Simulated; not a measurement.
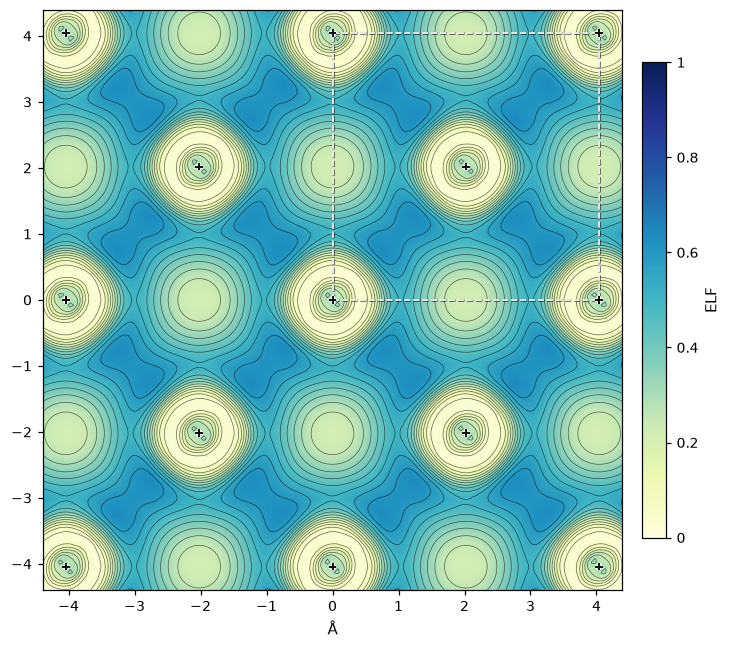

The ELF on a plane through atoms (crosses mark nuclei in the plane).

All numbers below come from an electronic-structure code, DFT PBE, scalar-relativistic, plane waves, PAW.

Candidates:
A. MoSe2 (slab), a = 3.32 Å, b = 3.32 Å, c = 32.70 Å, α = 90.00°, β = 90.00°, γ = 120.00°. Computed without spin polarisation.
B. Pd, a = 3.95 Å, b = 3.95 Å, c = 3.95 Å, α = 90.00°, β = 90.00°, γ = 90.00°. Space group Fm-3m.
C. Al, a = 4.04 Å, b = 4.04 Å, c = 4.04 Å, α = 90.00°, β = 90.00°, γ = 90.00°. Space group Fm-3m; computed without spin polarisation.

Q: Which candidate gave the map?

A: Candidate C: Al on the (001) plane of the conventional cell, which holds Al. Al–Al (2.86 Å): the ELF peaks at about 0.65 between the atoms.

Cost: 3 timed runs behind this (PBE cell relaxation) needed 4.7 to 70 s of wall time each, on one thread of Arm Neoverse V2. The hosts were shared, so the times are rough. The program was a development build.
